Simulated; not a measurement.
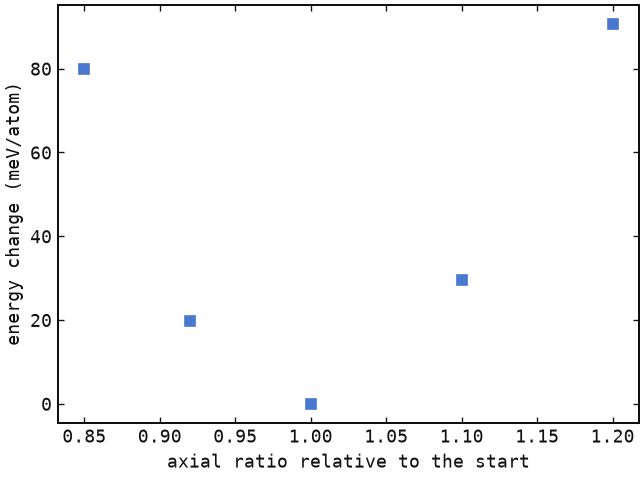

The figure shows the energy change against relative axial ratio for Al₂Cu, space group P4/mmm (No. 123).

The given structure:
```xyz
3
Lattice="4.0425 0.0000 0.0000 0.0000 4.0425 0.0000 0.0000 0.0000 2.8220" Properties=species:S:1:pos:R:3 pbc="T T T"
Al    2.0213    0.0000    1.4110
Al    0.0000    2.0213    1.4110
Cu    0.0000    0.0000    0.0000
```

How it was computed, with an electronic-structure code: deformation of a crystal at fixed volume, lengths along the axis scaled against those across it, fractional coordinates fixed, by plane-wave density functional theory with PAW datasets, free energies less that of the undisturbed cell, pressure positive in compression; scalar-relativistic. Level: LDA, no spin polarisation.

wave cutoff 420 eV; k mesh 14×14×18; occupations Gaussian; smearing width 0.15 eV; k shift (0, 0, 0) (mesh steps); start relaxed; path tetragonal; axis direction (0, 0, 1) (Cartesian unit vector).

From this curve and the settings, what does the calculation give for the pressure at the same points?

The pressure goes from 3.577 GPa at relative axial ratio 0.85 to 2.003 GPa at 1.20, not monotonically, with a low of −0.018 GPa at 1.00.

```json
{"axial ratio relative to the start": "0.85", "pressure (GPa)": "3.577"}
{"axial ratio relative to the start": "0.92", "pressure (GPa)": "0.989"}
{"axial ratio relative to the start": "1.00", "pressure (GPa)": "-0.018"}
{"axial ratio relative to the start": "1.10", "pressure (GPa)": "0.646"}
{"axial ratio relative to the start": "1.20", "pressure (GPa)": "2.003"}
```

Caveats: the atomic fractions, and in a volume scan the shape, are frozen while scaling, which makes layered, chain and framework solids too stiff.

Cost: 5 of the runs behind this (LDA single point; inputs of 3 atoms) needed 16 to 19 s of wall time each (median 17 s), on one thread (processor not recorded). The program was a development build.
